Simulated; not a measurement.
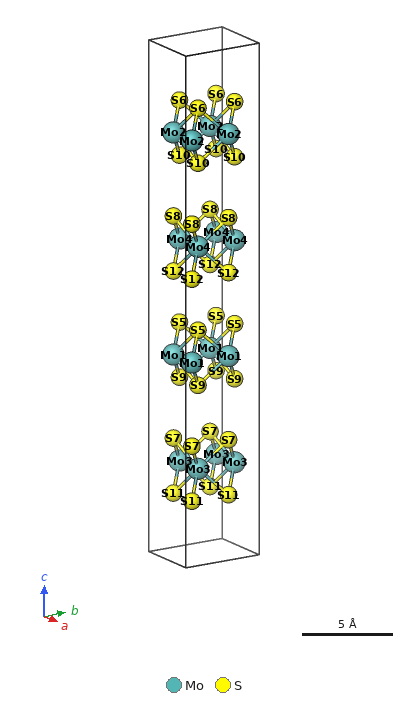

**Figure 1.** The input geometry (ball-and-stick view of the 2 × 2 repeat of the cell, with the vacuum cut short, seen slightly off an axis; atoms are numbered from 1 in the order of the input). An atom can appear more than once, as a periodic image.

# Band-structure calculation of MoS₂

The run: band-structure calculation of MoS₂ (P-3m1, 12 atoms in the cell). Method and program: DFT PBEsol, scalar-relativistic, plane waves, PAW, no spin polarisation.

The structure derives from a Materials Project entry. Figures and captions count atoms from 1; the log counts them from 0 in places.

Output:
```
scf.n_extra_bands = 30 over 52 filled bands (N_el = 104.0): the run solves 82 bands
Engine: dft, x86_64-unknown-linux-gnu
Pseudopotentials: kind: paw
Pseudopotential: Mo, paw, valence charge 14, recommended cutoff 420 eV (normal), Mo.paw
Pseudopotential: S, paw, valence charge 6, recommended cutoff 420 eV (normal), S.paw
Functional definition: PBEsol
  exchange = pbesol_x
  correlation = pbesol_c
Crystal: 12 atoms, lattice volume = 291.092 Å³
Basis set: ecut = 420 eV, 5645 PW (Γ), exchange–correlation on 48×48×480 points (8 copies of the dense FFT grid, shifted against one another)
Bands: 82, of which v1, the nominal top of the filled ones, is band 52 counted from 1 (51 counted from 0)
Symmetry: 12 space group operations
Space group: P-3m1 (ITA 164), of the structure as read, at distance tolerance 6.6e-5 Å
k-points: 19 of 144
Non-local potential: Mo, projectors of the file, l = 0: 3, l = 1: 2, l = 2: 2, l = 3: 1
Non-local potential: S, projectors of the file, l = 0: 2, l = 1: 2, l = 2: 2
PAW form: soft (Blöchl's): semilocal exchange-correlation on the pseudo side does not see the compensation charge
PAW frozen core: Mo, regenerated for the run's functional, and the local potential with it (the file was generated under x = pbe(κ = 0.804, μ = 0.2195149727645171), c = pbe(β = 0.06672455060314922))
PAW frozen core: S, regenerated for the run's functional, and the local potential with it (the file was generated under x = pbe(κ = 0.804, μ = 0.2195149727645171), c = pbe(β = 0.06672455060314922))
PAW one-centre angular grid: Mo, 590 points (default); XC on 64 Gauss nodes
PAW one-centre angular grid: S, 110 points (default); XC on 64 Gauss nodes
Initial density: superposition of atomic densities (neutral atoms: chi_scale 0, normalization atom), corrected by the library's trained network
Initial wavefunctions: pseudopotential atomic-orbital guess
Functional: x = pbesol(κ = 0.804, μ = 0.12345679012345678), c = pbesol(β = 0.046)
SCF iter   1: F=—  HF=-26680.651422 eV  |F-HF|=—  |Δ(HF+E_count)|=         —  Δρ=6.10e-3  dr2=1.67e-1  ethr=1.77e-3  ⟨swp⟩=8.3  Hψ=8039  notcnv=0  defer=183
preconditioner: auto → Resta (q_TF=auto, 2.298 Å⁻¹)  ε∞=4.0  [insulator: Δε(μ)=1.078 eV  Ē_g=10.659 eV  σ=0.020 eV  W_gap=1.00  n_scr=24 (ndim 8)  ℏωp=18.5 eV  f_vac=0.267  D(μ)=0.00/eV (n_scr^D=0)  ε∞_Penn≈4.0  vacuum switching on, ρ_ref=8.2e-3 e/Å³]
SCF iter   2: F=—  HF=-26680.653987 eV  |F-HF|=—  |Δ(HF+E_count)|=   2.56e-3  Δρ=3.56e-3  dr2=6.56e-2  ethr=1.60e-4  ⟨swp⟩=3.1  Hψ=2503  notcnv=0  defer=433
SCF iter   3: F=—  HF=-26680.650988 eV  |F-HF|=—  |Δ(HF+E_count)|=   3.00e-3  Δρ=2.10e-3  dr2=7.24e-3  ethr=6.31e-5  ⟨swp⟩=2.3  Hψ=1685  notcnv=0  defer=433
SCF iter   4: F=—  HF=-26680.653871 eV  |F-HF|=—  |Δ(HF+E_count)|=   2.88e-3  Δρ=5.85e-4  dr2=1.37e-3  ethr=6.96e-6  ⟨swp⟩=2.3  Hψ=1877  notcnv=0  defer=432
SCF iter   5: F=—  HF=-26680.653924 eV  |F-HF|=—  |Δ(HF+E_count)|=   5.38e-5  Δρ=1.70e-4  dr2=1.33e-4  ethr=1.32e-6  ⟨swp⟩=2.1  Hψ=1702  notcnv=0  defer=432
SCF iter   6: F=—  HF=-26680.653947 eV  |F-HF|=—  |Δ(HF+E_count)|=   2.28e-5  Δρ=4.68e-5  dr2=1.63e-5  ethr=1.28e-7  ⟨swp⟩=2.8  Hψ=2302  notcnv=0  defer=432
SCF iter   7: F=—  HF=-26680.653770 eV  |F-HF|=—  |Δ(HF+E_count)|=   1.77e-4  Δρ=2.30e-5  dr2=5.55e-6  ethr=1.57e-8  ⟨swp⟩=1.5  Hψ=1592  notcnv=0  defer=432
SCF iter   8: F=—  HF=-26680.653771 eV  |F-HF|=—  |Δ(HF+E_count)|=   1.01e-6  Δρ=1.28e-5  dr2=2.70e-6  ethr=5.33e-9  ⟨swp⟩=2.0  Hψ=1612  notcnv=0  defer=432
SCF iter   9: F=-26680.653771 eV  HF=-26680.653771 eV  |F-HF|=1.83e-8  |Δ(HF+E_count)|=   2.15e-7  Δρ=3.41e-6  dr2=7.62e-8  ethr=9.62e-11  ⟨swp⟩=21.6  Hψ=15355  notcnv=0
SCF 1 converged in 9 iterations: F = -26680.653771 eV  dr2 = 7.62e-8
  greatest PAW one-centre occupation: 0.999 electrons in one spin orbital (limit 2), on the Mo atom at site 3 (counted from 0), in its partial waves of l = 0
NSCF: frozen V_eff on 93 k-points
NSCF: frozen V_eff on 74 k-points
WARN: The output density's exchange-correlation potential varies sharply where the density is thin. Do not read a vacuum level from v_tot or v_xc, or from such a field of the output density. On a cell that repeats whose density bears no net charge and no dipole along the vacuum's axis use v_es (v_loc + v_h of the components); under efield.dipole_correction with no amplitude use v_es + v_field, which holds any external_charges[].barrier, or the levels of the report's work_function block, which leave it out; under a non-zero efield.amplitude the vacuum is tilted and has no level; on a cell that repeats and bears such a dipole with no correction it is tilted too, and efield.dipole_correction with no amplitude gives each side of its ramp a level where efield: is served; in a cell that repeats whose density bears a net charge (total_charge, or a fill off its count) it is curved and has none; of a slab under crystal.periodic whose density bears no net charge use v_es, which has a level on each side, short of where the two are joined; of another it falls or rises all the way out and has none; of a slab beside external_charges read slab_vacuum_level instead, which it has where they leave it neutral. The grid or the basis barely resolves most such structure, and the values can differ between equally converged runs; as a rule a tighter scf.convergence.dr2_threshold does not remove it. Where the density itself ripples (under the LDA too) a higher basis.ecutwfc lessens it. The files hold the spikes' plane waves up to the density's cutoff. Files: v_tot_of_output_density and the like, and their columns of v_z.tsv (output.write_potential); v_xc_of_output_density and the like, and their columns of v_comp_z.tsv (output.write_potential_components). Measured: with its Gaussian average of σ = 0.25 Å subtracted twice, the exchange-correlation potential is over 0.1 eV at 451 of the grid points where the equally averaged density (valence and model cores) is under 1e-3 e/Å³, and 0.372 eV at the most among them, at an averaged density of 9.2e-8 e/Å³. See output.write_potential in the manual, Limitations
SCF converged after 9 iterations
Free energy (F): -26680.653771 eV
Harris-Foulkes:  -26680.653771 eV  (|F-HF|=1.83e-8)
Internal energy: -26680.653771 eV  (E = F + TS)
E sigma→0 (E₀):  -26680.653771 eV
Fermi energy:    6.957538 eV
--- Per-component energies (eV) ---
  E_band       = -1076.536212
  E_kinetic    = 2626.686908
  E_local      = -57403.182694  (includes V_loc(G=0)·N_el)
  E_nonlocal   = 805.697063
  E_hartree    = 27566.051732
  E_xc         = -1503.181761
  E_vxc        = -1618.888803  (∫ρ·V_xc dr)
  E_paw        = -17247.671985  (= ΣΔE_a)
  E_vpaw       = -618.968133  (= ΣTr[D̂ρ^β])
  E_aug_tail   = 0.000119  (compensation charges beyond the density's cutoff)
  E_ewald      = 18473.614055
  E_core_change = 1.332792  (= ΣΔE_core)
  E_smearing   = -0.000000  (= −TS)
  E_closure    = -0.000000  (closes the sum)
  Σ components = -26680.653771   (vs F -26680.653771, Δ=0.00e0)
--- Forces (eV/Å), atoms counted from 1 ---
  atom   1  Mo     0.00000000    -0.00000000    -0.00051981
  atom   2  Mo    -0.00000000    -0.00000000    -0.00023436
  atom   3  Mo     0.00000000     0.00000000     0.00023436
  atom   4  Mo     0.00000000     0.00000000     0.00051981
  atom   5  S      0.00000000     0.00000000     0.00046563
  atom   6  S      0.00000000     0.00000000     0.00147362
  atom   7  S     -0.00000000    -0.00000000     0.00210166
  atom   8  S     -0.00000000     0.00000000     0.00063993
  atom   9  S      0.00000000    -0.00000000    -0.00063993
  atom  10  S      0.00000000     0.00000000    -0.00210166
  atom  11  S     -0.00000000     0.00000000    -0.00147362
  atom  12  S     -0.00000000     0.00000000    -0.00046563
  max |Σ_I F_I| component: 2.31e-18 eV/Å
--- Stress (GPa, compression-positive) ---
        0.018586       0.000000       0.000000
        0.000000       0.018586       0.000000
        0.000000       0.000000       0.001956
  P = ⅓ Tr σ = 0.0130 GPa (0.130 kbar)
--- Band table (eV; the first three rows and the last of 19) ---
  k-point 0: bands = ["-54.8323", "-54.8323", "-54.8308", "-54.8308", "-29.0393", "-29.0393", "-29.0379", "-29.0379", "-28.7741", "-28.7741", "-28.7741", "-28.7741", "-28.7724", "-28.7724", "-28.7724", "-28.7724", "-8.4553", "-8.4039", "-8.3396", "-8.2881", "-7.1486", "-7.0522", "-6.9459", "-6.8681", "-0.2896", "-0.0850", "0.1825", "0.4126", "3.2455", "3.2482", "3.2482", "3.2509", "3.2509", "3.2536", "3.2536", "3.2552", "3.2552", "3.6747", "4.2354", "4.3964", "4.3964", "4.4053", "4.4053", "4.4152", "4.4152", "4.4221", "4.4221", "4.8122", "5.4857", "5.8914", "6.2108", "6.4013", "8.7469", "8.7469", "8.7527", "8.7527", "8.7618", "8.7618", "8.7659", "8.7659", "8.9794", "8.9794", "9.0170", "9.0170", "9.0558", "9.0558", "9.0822", "9.0822", "11.3524", "11.6806", "12.1383", "12.2042", "12.2129", "12.2741", "13.3127", "14.7518", "14.7563", "14.9046", "14.9284", "14.9888", "15.0524", "15.4538"]
  k-point 1: bands = ["-54.8293", "-54.8293", "-54.8277", "-54.8277", "-29.0334", "-29.0333", "-29.0320", "-29.0319", "-28.8040", "-28.8040", "-28.8023", "-28.8023", "-28.7808", "-28.7808", "-28.7791", "-28.7791", "-8.3453", "-8.2942", "-8.2302", "-8.1789", "-7.0992", "-7.0054", "-6.9023", "-6.8272", "-0.1659", "0.0363", "0.3026", "0.5336", "2.9918", "3.0054", "3.0115", "3.0171", "3.0237", "3.3453", "3.3612", "3.3649", "3.3689", "3.3714", "3.6881", "3.8815", "4.2220", "4.2319", "4.2429", "4.2506", "4.5251", "4.5908", "4.7681", "5.1084", "5.4910", "5.8552", "6.1055", "6.2459", "8.6091", "8.6161", "8.6254", "8.6363", "8.7206", "8.7441", "8.7804", "8.8099", "8.8393", "8.8669", "8.8998", "8.9445", "8.9466", "8.9704", "8.9739", "8.9761", "11.5107", "11.8639", "12.6416", "12.7000", "12.7033", "12.7516", "13.4593", "14.8289", "14.9977", "15.2164", "15.3066", "15.3426", "15.4127", "15.6432"]
  k-point 2: bands = ["-54.8210", "-54.8210", "-54.8195", "-54.8195", "-29.0172", "-29.0172", "-29.0158", "-29.0158", "-28.8849", "-28.8849", "-28.8832", "-28.8832", "-28.7992", "-28.7992", "-28.7975", "-28.7975", "-8.0313", "-7.9816", "-7.9190", "-7.8686", "-6.9580", "-6.8719", "-6.7787", "-6.7115", "0.1519", "0.3425", "0.5983", "0.8251", "2.4389", "2.4430", "2.4535", "2.4850", "2.5370", "2.7761", "3.0041", "3.1393", "3.6757", "3.6819", "3.6895", "3.6952", "3.8140", "3.8263", "3.8393", "3.8482", "4.5334", "4.6496", "4.8612", "5.1422", "5.3930", "5.5945", "5.7045", "5.7536", "8.0952", "8.1928", "8.3262", "8.4570", "8.5000", "8.5464", "8.5903", "8.6433", "8.6540", "8.6839", "8.7009", "8.7323", "9.3336", "9.3666", "9.3993", "9.4204", "11.9269", "12.2751", "13.5678", "13.6988", "13.7492", "13.8595", "14.0296", "14.9700", "15.0578", "15.2374", "15.4351", "15.6890", "15.7992", "15.9912"]
  k-point 18: bands = ["-54.7813", "-54.7813", "-54.7797", "-54.7797", "-29.1001", "-29.1001", "-29.0985", "-29.0985", "-29.0501", "-29.0501", "-29.0484", "-29.0484", "-28.9393", "-28.9393", "-28.9379", "-28.9379", "-6.0493", "-6.0493", "-6.0428", "-6.0428", "-6.0280", "-6.0280", "-6.0182", "-6.0182", "0.2202", "0.2524", "0.2913", "0.3216", "1.0991", "1.0991", "1.1246", "1.1246", "1.5773", "1.6338", "1.6971", "1.7435", "2.2042", "2.2042", "2.2937", "2.2937", "2.8422", "2.8422", "2.9700", "2.9700", "3.6893", "3.6893", "3.7535", "3.7535", "5.8029", "5.8388", "5.8835", "5.9189", "7.6747", "7.6747", "7.6761", "7.6761", "8.5192", "8.7409", "9.0220", "9.2578", "9.5211", "9.5211", "9.5576", "9.5576", "10.9149", "10.9149", "10.9643", "10.9643", "12.5190", "12.9220", "13.4319", "13.4986", "13.4986", "13.6182", "13.6182", "13.8834", "15.3535", "15.3535", "15.6422", "15.6422", "16.8962", "16.8962"]
--- Löwdin populations: 12 sites ---
  site symbol       q [e]
     0     Mo     13.7113
     1     Mo     13.7086
     2     Mo     13.7086
     3     Mo     13.7113
     4      S      6.0406
     5      S      6.0405
     6      S      6.0417
     7      S      6.0405
     8      S      6.0405
     9      S      6.0417
    10      S      6.0405
    11      S      6.0406
  spilling = 0.008018 (of n_electrons = 104.000000)
```

File populations.tsv:
```
# site	symbol	l	j	q
# orbitals = lowdin
# n_electrons = 104.000000
# spilling = 0.008018
0	Mo	0_4S	-	1.965009
0	Mo	0_5S	-	0.524633
0	Mo	1_4P	-	5.993788
0	Mo	2_4D	-	5.227855
1	Mo	0_4S	-	1.965031
1	Mo	0_5S	-	0.523027
1	Mo	1_4P	-	5.993833
1	Mo	2_4D	-	5.226663
2	Mo	0_4S	-	1.965031
2	Mo	0_5S	-	0.523027
2	Mo	1_4P	-	5.993833
2	Mo	2_4D	-	5.226663
3	Mo	0_4S	-	1.965009
3	Mo	0_5S	-	0.524633
3	Mo	1_4P	-	5.993788
3	Mo	2_4D	-	5.227855
4	S	0_3S	-	1.762349
4	S	1_3P	-	4.278234
5	S	0_3S	-	1.761164
5	S	1_3P	-	4.279308
6	S	0_3S	-	1.762432
6	S	1_3P	-	4.279250
7	S	0_3S	-	1.762343
7	S	1_3P	-	4.278141
8	S	0_3S	-	1.762343
8	S	1_3P	-	4.278141
9	S	0_3S	-	1.762432
9	S	1_3P	-	4.279250
10	S	0_3S	-	1.761164
10	S	1_3P	-	4.279308
11	S	0_3S	-	1.762349
11	S	1_3P	-	4.278234
```

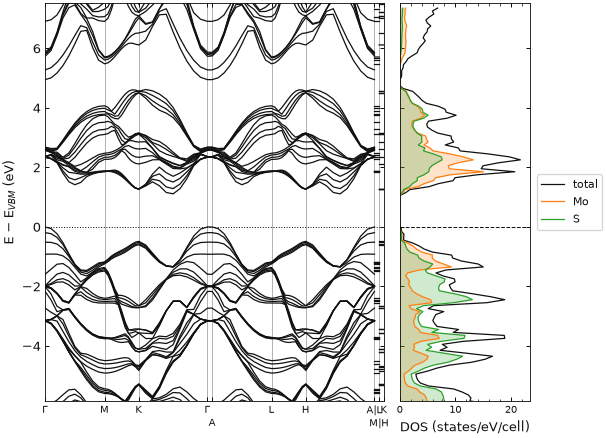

**Figure 2.** Band structure along Γ–M–K–Γ–A–L–H–A|L–M|H–K and density of states (projected on Löwdin-orthogonalised atomic shells), with energies from the valence-band top. There is a gap of 1.11 eV on this path, indirect, from Γ to between K and Γ.

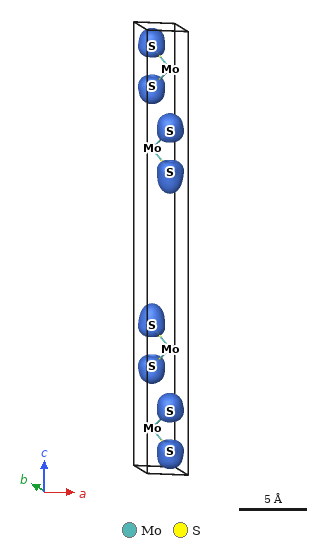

**Figure 3.** Isosurface of the electron localisation function at 0.75 (blue), seen slightly off an axis. Core shells and regions of very low density are left out. Sticks mark near contacts. The outline is the cell set on symmetry axes. Values along some short contacts: Mo–S (2.39 Å): the ELF is about 0.45 at the midpoint. In a PAW calculation such maps are meaningful between the atoms, not at the nuclei.

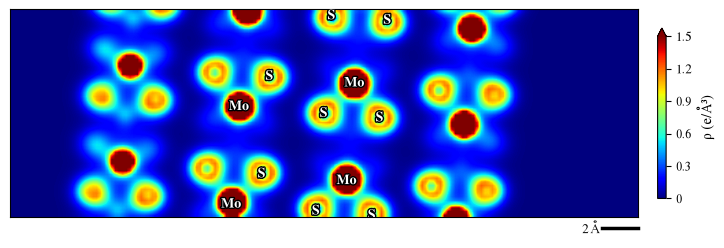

**Figure 4.** Valence electron density on the (111) plane of the conventional cell. Atoms in the plane: Mo and S. Mo–S (2.39 Å): ρ at the midpoint is about 0.62 e/Å³. The density dies away to nearly zero in the voids.

This output came from the following input.

Input file:
```yaml
crystal:
  lattice:
    - [3.1409198279, 0.0, 0.0]
    - [-1.5704599139, 2.7201163622, 0.0]
    - [0.0, 0.0, 34.0710877164]
  atoms:
    - { symbol: Mo, position: [0.6666666667, 0.3333333333, 0.9076677277] }
    - { symbol: Mo, position: [0.6666666667, 0.3333333333, 0.2770342] }
    - { symbol: Mo, position: [0.3333333333, 0.6666666667, 0.7229658] }
    - { symbol: Mo, position: [0.3333333333, 0.6666666667, 0.0923322723] }
    - { symbol: S, position: [0.3333333333, 0.6666666667, 0.9534311825] }
    - { symbol: S, position: [0.3333333333, 0.6666666667, 0.3227607105] }
    - { symbol: S, position: [0.6666666667, 0.3333333333, 0.7687341993] }
    - { symbol: S, position: [0.6666666667, 0.3333333333, 0.138096248] }
    - { symbol: S, position: [0.3333333333, 0.6666666667, 0.861903752] }
    - { symbol: S, position: [0.3333333333, 0.6666666667, 0.2312658007] }
    - { symbol: S, position: [0.6666666667, 0.3333333333, 0.6772392895] }
    - { symbol: S, position: [0.6666666667, 0.3333333333, 0.0465688175] }
basis:
  ecutwfc: 420
kpoints:
  mp_grid: { grid: [12, 12, 1] }
  band_path:
    path:
      - [[0.0, 0.0, 0.0], [0.5, 0.0, 0.0], [0.33333333, 0.33333333, 0.0], [0.0, 0.0, 0.0], [0.0, 0.0, 0.5], [0.5, 0.0, 0.5], [0.33333333, 0.33333333, 0.5], [0.0, 0.0, 0.5]]
      - [[0.5, 0.0, 0.5], [0.5, 0.0, 0.0]]
      - [[0.33333333, 0.33333333, 0.5], [0.33333333, 0.33333333, 0.0]]
    npoints: 10
hamiltonian:
  xc: pbesol
scf:
  occupations: { method: gaussian, width: 0.02 }
  n_extra_bands: 30
output:
  forces: true
  stress: true
  eigenvalues: true
  populations: true
  dos: { projected: true, de: 0.02, nscf_kmesh: { grid: [18, 18, 2] } }
  bader: false
  write_density: true
  write_potential: true
  elf: true
  volumetric_format: npy
```

Command:
```bash
dft run input.yaml --threads 2 --pin off --max-ram 5120MiB --backend cpu --events-out ev --progress --plain --runs-dir out
```

Summary:

- outcome: converged
- space group (tolerance 0.01 Å): P-3m1 (164)
- electrons treated: 104
- free energy: −26680.6538 eV
- Fermi energy: 6.958 eV
- gap on the k-point mesh: 1.11 eV
- gap on the band path: 1.11 eV
- pressure: 0.01 GPa
- largest force (length of the vector): 0.002 eV/Å
- hardware: 2 threads of Oxide Virtual Turin-like (Zen 5), 32 GiB of memory available, shared host
- wall time: 62 s (CPU time 2.1 min)
- peak memory: 1.5 GiB

Remarks:

Warnings of the run: the exchange-correlation potential is rough where the density is thin.
